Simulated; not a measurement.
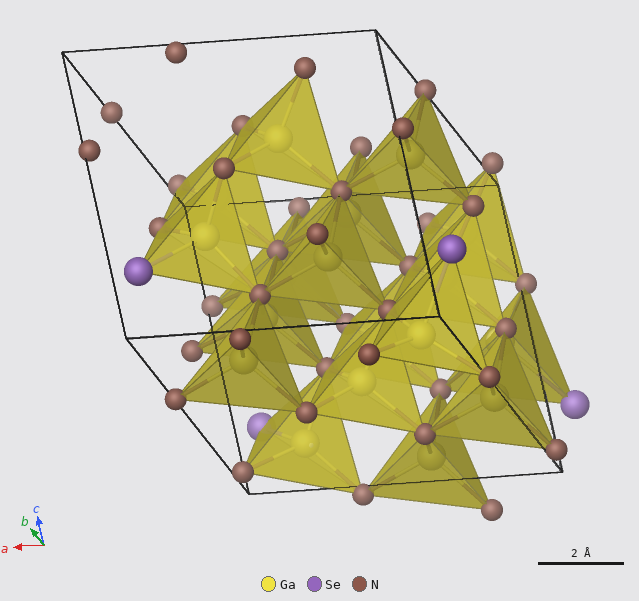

View from a general direction, drawn as a polyhedral model. The frame is the simulation cell; atoms at its boundary are shown with their periodic copies. Some neighbours outside the box are added. Cell: a = 7.568 Å, b = 7.568 Å, c = 7.568 Å, α = 78.22°, β = 78.22°, γ = 78.22°.

Explain the picture.

- Its composition is Ga18SeN17.
- It belongs to space group R3m (No. 160) and has a rhombohedral (trigonal R) lattice.
- Atoms per cell: 36 (18 Ga, 1 Se, 17 N).
- Se is surrounded by four Ga in a tetrahedral arrangement at about 2.3 Å. N sits among four Ga in a distorted tetrahedral arrangement at about 1.9 to 2.0 Å.
- Coordination numbers (contacts within bonding distance): Ga 4.
- The bonds build a three-dimensional framework.

The structure was taken from a structure listed in the Materials Project, repeated into a supercell with a point defect put in. The atoms were relaxed in a fixed cell with DFT PBEsol, scalar-relativistic, plane waves, PAW.

Cost: the PBEsol relaxation behind this (36 atoms in its input) took 38 s on 8 threads of AMD EPYC 9B14 (Zen 4), with a peak memory of 1.9 GiB. The host was shared with other jobs. The program was a development build.
